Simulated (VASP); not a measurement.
## Run report: InAs, optical-spectrum calculation (part 2 of 3)

InAs (2 atoms in the cell); Kohn-Sham DFT of a periodic cell, PBE, VASP PAW PBE potentials, recommended, no spin polarisation (VASP 6.6.1); cutoff 520 eV, 14×14×14 k-mesh, Gaussian smearing of 0.02 eV. The structure derives from an entry of the Crystallography Open Database.

Geometry of the input (Å; fractional positions):
```
0.0000  3.0941  3.0941
3.0941  0.0000  3.0941
3.0941  3.0941  0.0000
In 0.0000  0.0000  0.0000
As 0.2500  0.2500  0.2500
```

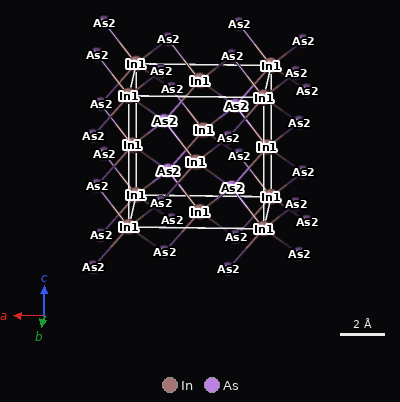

Fig. 1: The input geometry (ball-and-stick view of the cell 4 times as large as that of the calculation, set on its symmetry axes, seen at an oblique angle; neighbours outside the cell are drawn fainter; atoms are numbered from 1 in the order of the input). An atom can appear more than once, as a periodic image.

Parts of OUTCAR, continued:
```
 -----------------------------------------------------------------------------
  energy-cutoff  :      520.00
  volume of cell :       59.24
      direct lattice vectors                 reciprocal lattice vectors
     0.000000000  3.094058345  3.094058345    -0.161600055  0.161600055  0.161600055
     3.094058345  0.000000000  3.094058345     0.161600055 -0.161600055  0.161600055
     3.094058345  3.094058345  0.000000000     0.161600055  0.161600055 -0.161600055

 POSITION                                       TOTAL-FORCE (eV/Angst)
 -----------------------------------------------------------------------------------
      0.00000      0.00000      0.00000        -0.000000     -0.000000     -0.000000
      1.54703      1.54703      1.54703         0.000000      0.000000      0.000000
 -----------------------------------------------------------------------------------
    total drift:                               -0.000000     -0.000000     -0.000000

  FREE ENERGIE OF THE ION-ELECTRON SYSTEM (eV)
  ---------------------------------------------------
  free  energy   TOTEN  =        -7.7198538089 eV

  energy  without entropy=       -7.7198425642  energy(sigma->0) =       -7.71984819

 electrical conductivity sigma (Mega S m-1) (frequency dependency in vasprun.xml)
  --------------------------------------------------------------------------------------
       0.000      -0.000      -0.000
      -0.000       0.000       0.000
      -0.000       0.000       0.000

  frequency dependent IMAGINARY DIELECTRIC FUNCTION (independent particle, no local field effects) density-density
     E(ev)      X         Y         Z        XY        YZ        ZX
  --------------------------------------------------------------------------------------------------------------
     0.00000     0.00000     0.00000     0.00000     0.00000     0.00000     0.00000
     0.71060     4.49178     4.49178     4.49178    -0.00000     0.00000     0.00000
     1.42120     7.52555     7.52555     7.52555    -0.00000     0.00000     0.00000
     2.13180    13.19574    13.19574    13.19574    -0.00000     0.00000    -0.00000
     2.84240    10.68835    10.68835    10.68835    -0.00000     0.00000    -0.00000
     3.55301    14.59979    14.59979    14.59979    -0.00000    -0.00000     0.00000
     4.26361    17.42257    17.42257    17.42257    -0.00000     0.00000    -0.00000
     4.97421     7.23393     7.23393     7.23393    -0.00000    -0.00000    -0.00000
     5.68481     6.50560     6.50560     6.50560     0.00000    -0.00000     0.00000
     6.39541     4.60495     4.60495     4.60495    -0.00000    -0.00000     0.00000
     7.10601     3.41742     3.41742     3.41742    -0.00000     0.00000    -0.00000
     7.81661     2.16493     2.16493     2.16493    -0.00000    -0.00000    -0.00000
     8.52721     1.49319     1.49319     1.49319     0.00000     0.00000     0.00000
     9.23781     1.20009     1.20009     1.20009     0.00000     0.00000    -0.00000
     9.94841     0.92492     0.92492     0.92492    -0.00000     0.00000    -0.00000
    10.65902     0.68253     0.68253     0.68253    -0.00000     0.00000    -0.00000
    11.36962     0.50364     0.50364     0.50364    -0.00000     0.00000     0.00000
    12.08022     0.48589     0.48589     0.48589    -0.00000    -0.00000    -0.00000
    12.79082     0.50108     0.50108     0.50108    -0.00000    -0.00000    -0.00000
    13.50142     0.32639     0.32639     0.32639    -0.00000     0.00000    -0.00000
    14.21202     0.26258     0.26258     0.26258    -0.00000     0.00000     0.00000
    14.92262     0.21683     0.21683     0.21683    -0.00000    -0.00000    -0.00000
    15.63322     0.22864     0.22864     0.22864    -0.00000    -0.00000    -0.00000
    16.34382     0.29275     0.29275     0.29275    -0.00000    -0.00000    -0.00000
    17.05442     0.23716     0.23716     0.23716    -0.00000    -0.00000    -0.00000
    17.76503     0.22843     0.22843     0.22843    -0.00000    -0.00000    -0.00000
    18.47563     0.35212     0.35212     0.35212    -0.00000    -0.00000    -0.00000
    19.18623     0.34055     0.34055     0.34055    -0.00000    -0.00000    -0.00000
    19.89683     0.25182     0.25182     0.25182    -0.00000    -0.00000     0.00000
    20.60743     0.19267     0.19267     0.19267    -0.00000    -0.00000     0.00000
    21.31803     0.17367     0.17367     0.17367    -0.00000    -0.00000     0.00000
    22.02863     0.16818     0.16818     0.16818    -0.00000     0.00000    -0.00000
    22.73923     0.16996     0.16996     0.16996    -0.00000     0.00000     0.00000
    23.44983     0.10686     0.10686     0.10686    -0.00000     0.00000    -0.00000
    24.16044     0.15133     0.15133     0.15133    -0.00000    -0.00000    -0.00000
    24.87104     0.19747     0.19747     0.19747    -0.00000    -0.00000     0.00000
    25.58164     0.28075     0.28075     0.28075    -0.00000    -0.00000    -0.00000
    26.29224     0.20676     0.20676     0.20676    -0.00000     0.00000    -0.00000
    27.00284     0.15462     0.15462     0.15462    -0.00000    -0.00000     0.00000
    27.71344     0.15264     0.15264     0.15264    -0.00000    -0.00000    -0.00000
    28.42404     0.16801     0.16801     0.16801    -0.00000    -0.00000    -0.00000
    29.13464     0.13570     0.13570     0.13570    -0.00000    -0.00000     0.00000
    29.84524     0.17261     0.17261     0.17261    -0.00000    -0.00000    -0.00000
    30.55584     0.12103     0.12103     0.12103    -0.00000    -0.00000    -0.00000
    31.26645     0.13609     0.13609     0.13609    -0.00000    -0.00000    -0.00000
    31.97705     0.14280     0.14280     0.14280    -0.00000    -0.00000     0.00000
    32.68765     0.13859     0.13859     0.13859    -0.00000    -0.00000     0.00000
    33.39825     0.14699     0.14699     0.14699    -0.00000     0.00000    -0.00000
    34.10885     0.15416     0.15416     0.15416    -0.00000    -0.00000    -0.00000
    34.81945     0.13459     0.13459     0.13459    -0.00000    -0.00000     0.00000
    35.53005     0.16340     0.16340     0.16340    -0.00000    -0.00000    -0.00000
    36.24065     0.16825     0.16825     0.16825    -0.00000    -0.00000     0.00000
    36.95125     0.19331     0.19331     0.19331    -0.00000     0.00000     0.00000
    37.66186     0.15894     0.15894     0.15894    -0.00000     0.00000     0.00000
    38.37246     0.16990     0.16990     0.16990    -0.00000    -0.00000     0.00000
    39.08306     0.20609     0.20609     0.20609    -0.00000     0.00000    -0.00000
    39.79366     0.17472     0.17472     0.17472    -0.00000     0.00000    -0.00000
    40.50426     0.15030     0.15030     0.15030    -0.00000    -0.00000     0.00000
    41.21486     0.14185     0.14185     0.14185    -0.00000     0.00000    -0.00000
    41.92546     0.13763     0.13763     0.13763    -0.00000    -0.00000     0.00000
    42.63606     0.16419     0.16419     0.16419    -0.00000    -0.00000     0.00000
    43.34666     0.15522     0.15522     0.15522    -0.00000    -0.00000    -0.00000
    44.05726     0.14101     0.14101     0.14101    -0.00000     0.00000     0.00000
    44.76787     0.15799     0.15799     0.15799    -0.00000     0.00000    -0.00000
    45.47847     0.14023     0.14023     0.14023    -0.00000    -0.00000    -0.00000
    46.18907     0.13310     0.13310     0.13310    -0.00000     0.00000     0.00000
    46.89967     0.14786     0.14786     0.14786    -0.00000    -0.00000    -0.00000
    47.61027     0.13423     0.13423     0.13423    -0.00000    -0.00000    -0.00000
    48.32087     0.13139     0.13139     0.13139    -0.00000    -0.00000    -0.00000
    49.03147     0.11680     0.11680     0.11680    -0.00000    -0.00000     0.00000
    49.74207     0.13614     0.13614     0.13614    -0.00000    -0.00000    -0.00000
    50.45267     0.11055     0.11055     0.11055    -0.00000    -0.00000    -0.00000
    51.16327     0.11573     0.11573     0.11573    -0.00000    -0.00000     0.00000
    51.87388     0.09125     0.09125     0.09125    -0.00000     0.00000    -0.00000
    52.58448     0.09213     0.09213     0.09213    -0.00000    -0.00000    -0.00000
    53.29508     0.09179     0.09179     0.09179    -0.00000     0.00000     0.00000
    54.00568     0.11376     0.11376     0.11376    -0.00000    -0.00000     0.00000
    54.71628     0.09130     0.09130     0.09130    -0.00000     0.00000    -0.00000
    55.42688     0.07612     0.07612     0.07612    -0.00000    -0.00000    -0.00000
    56.13748     0.06007     0.06007     0.06007    -0.00000    -0.00000    -0.00000
    56.84808     0.05717     0.05717     0.05717    -0.00000    -0.00000    -0.00000
    57.55868     0.05341     0.05341     0.05341    -0.00000    -0.00000    -0.00000
    58.26929     0.03341     0.03341     0.03341    -0.00000    -0.00000    -0.00000
    58.97989     0.00438     0.00438     0.00438    -0.00000    -0.00000    -0.00000
    59.69049     0.00191     0.00191     0.00191    -0.00000    -0.00000    -0.00000
    60.40109     0.00135     0.00135     0.00135    -0.00000    -0.00000    -0.00000
    61.11169     0.00107     0.00107     0.00107    -0.00000    -0.00000    -0.00000
    61.82229     0.00090     0.00090     0.00090    -0.00000    -0.00000    -0.00000
    62.53289     0.00078     0.00078     0.00078    -0.00000    -0.00000    -0.00000
    63.24349     0.00069     0.00069     0.00069    -0.00000    -0.00000    -0.00000
    63.95409     0.00062     0.00062     0.00062    -0.00000    -0.00000    -0.00000
    64.66469     0.00056     0.00056     0.00056    -0.00000    -0.00000    -0.00000
    65.37530     0.00052     0.00052     0.00052    -0.00000    -0.00000    -0.00000
    66.08590     0.00048     0.00048     0.00048    -0.00000    -0.00000    -0.00000
    66.79650     0.00044     0.00044     0.00044    -0.00000    -0.00000    -0.00000
    67.50710     0.00041     0.00041     0.00041    -0.00000    -0.00000    -0.00000
    68.21770     0.00039     0.00039     0.00039    -0.00000    -0.00000    -0.00000
    68.92830     0.00037     0.00037     0.00037    -0.00000    -0.00000    -0.00000
    69.63890     0.00034     0.00034     0.00034    -0.00000    -0.00000    -0.00000
    70.34950     0.00033     0.00033     0.00033    -0.00000    -0.00000    -0.00000

  frequency dependent      REAL DIELECTRIC FUNCTION (independent particle, no local field effects) density-density
     E(ev)        X           Y           Z          XY          YZ          ZX
  --------------------------------------------------------------------------------------------------------------
     0.00000    17.87906    17.87906    17.87906    -0.00000     0.00000    -0.00000
     0.71060    13.27662    13.27662    13.27662    -0.00000     0.00000    -0.00000
     1.42120    19.68637    19.68637    19.68637    -0.00000     0.00000    -0.00000
     2.13180     9.71674     9.71674     9.71674    -0.00000    -0.00000    -0.00000
     2.84240     5.84609     5.84609     5.84609    -0.00000    -0.00000     0.00000
     3.55301    12.75532    12.75532    12.75532    -0.00000    -0.00000     0.00000
     4.26361    -4.74782    -4.74782    -4.74782     0.00000     0.00000    -0.00000
     4.97421    -1.66296    -1.66296    -1.66296     0.00000     0.00000    -0.00000
     5.68481    -4.34211    -4.34211    -4.34211     0.00000    -0.00000     0.00000
     6.39541    -3.47027    -3.47027    -3.47027     0.00000     0.00000     0.00000
     7.10601    -2.83741    -2.83741    -2.83741     0.00000    -0.00000    -0.00000
     7.81661    -2.32528    -2.32528    -2.32528     0.00000    -0.00000    -0.00000
     8.52721    -1.96304    -1.96304    -1.96304     0.00000     0.00000    -0.00000
     9.23781    -1.35087    -1.35087    -1.35087     0.00000    -0.00000     0.00000
     9.94841    -1.28535    -1.28535    -1.28535     0.00000    -0.00000    -0.00000
    10.65902    -0.83814    -0.83814    -0.83814     0.00000     0.00000     0.00000
    11.36962    -0.42045    -0.42045    -0.42045     0.00000     0.00000    -0.00000
    12.08022    -0.22018    -0.22018    -0.22018     0.00000    -0.00000     0.00000
    12.79082    -0.15084    -0.15084    -0.15084     0.00000     0.00000     0.00000
    13.50142    -0.08459    -0.08459    -0.08459     0.00000    -0.00000     0.00000
    14.21202     0.06090     0.06090     0.06090     0.00000     0.00000     0.00000
    14.92262     0.25994     0.25994     0.25994     0.00000    -0.00000    -0.00000
    15.63322     0.36824     0.36824     0.36824     0.00000     0.00000    -0.00000
    16.34382     0.47042     0.47042     0.47042     0.00000     0.00000     0.00000
    17.05442     0.43086     0.43086     0.43086     0.00000    -0.00000     0.00000
    17.76503     0.57404     0.57404     0.57404     0.00000     0.00000    -0.00000
    18.47563     0.58376     0.58376     0.58376     0.00000     0.00000     0.00000
    19.18623     0.57283     0.57283     0.57283     0.00000     0.00000     0.00000
    19.89683     0.48002     0.48002     0.48002     0.00000     0.00000     0.00000
    20.60743     0.57261     0.57261     0.57261     0.00000    -0.00000     0.00000
    21.31803     0.57174     0.57174     0.57174     0.00000     0.00000     0.00000
    22.02863     0.64682     0.64682     0.64682     0.00000     0.00000     0.00000
    22.73923     0.66594     0.66594     0.66594    -0.00000     0.00000     0.00000
    23.44983     0.69739     0.69739     0.69739     0.00000    -0.00000     0.00000
    24.16044     0.76479     0.76479     0.76479     0.00000    -0.00000     0.00000
    24.87104     0.76616     0.76616     0.76616     0.00000     0.00000    -0.00000
    25.58164     0.80290     0.80290     0.80290     0.00000    -0.00000     0.00000
    26.29224     0.73182     0.73182     0.73182     0.00000     0.00000    -0.00000
    27.00284     0.73861     0.73861     0.73861     0.00000    -0.00000     0.00000
    27.71344     0.76745     0.76745     0.76745     0.00000    -0.00000    -0.00000
    28.42404     0.79863     0.79863     0.79863     0.00000     0.00000     0.00000
    29.13464     0.79454     0.79454     0.79454     0.00000    -0.00000     0.00000
    29.84524     0.78032     0.78032     0.78032     0.00000     0.00000     0.00000
    30.55584     0.81137     0.81137     0.81137     0.00000    -0.00000     0.00000
    31.26645     0.84871     0.84871     0.84871     0.00000    -0.00000     0.00000
    31.97705     0.83739     0.83739     0.83739    -0.00000    -0.00000     0.00000
    32.68765     0.85853     0.85853     0.85853     0.00000    -0.00000     0.00000
    33.39825     0.85752     0.85752     0.85752     0.00000     0.00000     0.00000
    34.10885     0.85746     0.85746     0.85746     0.00000    -0.00000     0.00000
    34.81945     0.86275     0.86275     0.86275     0.00000     0.00000     0.00000
    35.53005     0.88825     0.88825     0.88825     0.00000    -0.00000     0.00000
    36.24065     0.87456     0.87456     0.87456     0.00000    -0.00000    -0.00000
    36.95125     0.85394     0.85394     0.85394     0.00000     0.00000     0.00000
    37.66186     0.86121     0.86121     0.86121     0.00000     0.00000    -0.00000
    38.37246     0.87463     0.87463     0.87463     0.00000     0.00000     0.00000
    39.08306     0.88043     0.88043     0.88043     0.00000    -0.00000    -0.00000
    39.79366     0.84375     0.84375     0.84375     0.00000    -0.00000     0.00000
    40.50426     0.84853     0.84853     0.84853    -0.00000    -0.00000    -0.00000
    41.21486     0.82901     0.82901     0.82901     0.00000     0.00000     0.00000
    41.92546     0.85813     0.85813     0.85813     0.00000    -0.00000     0.00000
    42.63606     0.89539     0.89539     0.89539     0.00000    -0.00000    -0.00000
    43.34666     0.83729     0.83729     0.83729     0.00000     0.00000     0.00000
    44.05726     0.84894     0.84894     0.84894    -0.00000    -0.00000     0.00000
    44.76787     0.84461     0.84461     0.84461     0.00000     0.00000    -0.00000
    45.47847     0.83711     0.83711     0.83711     0.00000     0.00000     0.00000
    46.18907     0.84442     0.84442     0.84442     0.00000     0.00000     0.00000
    46.89967     0.84090     0.84090     0.84090    -0.00000    -0.00000    -0.00000
    47.61027     0.82601     0.82601     0.82601    -0.00000    -0.00000    -0.00000
    48.32087     0.84304     0.84304     0.84304     0.00000     0.00000    -0.00000
    49.03147     0.86008     0.86008     0.86008     0.00000    -0.00000     0.00000
    49.74207     0.86317     0.86317     0.86317     0.00000    -0.00000     0.00000
    50.45267     0.84375     0.84375     0.84375     0.00000    -0.00000    -0.00000
    51.16327     0.84020     0.84020     0.84020     0.00000     0.00000    -0.00000
    51.87388     0.83596     0.83596     0.83596    -0.00000    -0.00000     0.00000
    52.58448     0.83820     0.83820     0.83820     0.00000    -0.00000     0.00000
    53.29508     0.84604     0.84604     0.84604    -0.00000    -0.00000     0.00000
    54.00568     0.82040     0.82040     0.82040     0.00000     0.00000    -0.00000
    54.71628     0.82102     0.82102     0.82102     0.00000    -0.00000    -0.00000
    55.42688     0.81042     0.81042     0.81042     0.00000    -0.00000     0.00000
    56.13748     0.81359     0.81359     0.81359     0.00000     0.00000     0.00000
    56.84808     0.82276     0.82276     0.82276    -0.00000     0.00000    -0.00000
    57.55868     0.82019     0.82019     0.82019    -0.00000    -0.00000     0.00000
    58.26929     0.80988     0.80988     0.80988     0.00000     0.00000    -0.00000
    58.97989     0.82887     0.82887     0.82887     0.00000     0.00000     0.00000
    59.69049     0.84717     0.84717     0.84717     0.00000     0.00000     0.00000
    60.40109     0.85842     0.85842     0.85842     0.00000     0.00000     0.00000
    61.11169     0.86691     0.86691     0.86691     0.00000     0.00000     0.00000
    61.82229     0.87386     0.87386     0.87386     0.00000     0.00000     0.00000
    62.53289     0.87979     0.87979     0.87979     0.00000     0.00000     0.00000
    63.24349     0.88499     0.88499     0.88499     0.00000     0.00000     0.00000
    63.95409     0.88964     0.88964     0.88964     0.00000     0.00000     0.00000
    64.66469     0.89384     0.89384     0.89384     0.00000     0.00000     0.00000
    65.37530     0.89767     0.89767     0.89767     0.00000     0.00000     0.00000
    66.08590     0.90120     0.90120     0.90120     0.00000     0.00000     0.00000
    66.79650     0.90447     0.90447     0.90447     0.00000     0.00000     0.00000
    67.50710     0.90752     0.90752     0.90752     0.00000     0.00000     0.00000
    68.21770     0.91037     0.91037     0.91037     0.00000     0.00000     0.00000
    68.92830     0.91304     0.91304     0.91304     0.00000     0.00000     0.00000
    69.63890     0.91556     0.91556     0.91556     0.00000     0.00000     0.00000
    70.34950     0.91794     0.91794     0.91794     0.00000     0.00000     0.00000
```

Run time: the VASP run behind this (2 atoms in its input) took 2.2 min of wall time on one MPI rank of Intel Xeon 6975P-C (Granite Rapids). Command: `mpirun -np 1 vasp_std > vasp.out`. The host was shared with other jobs.
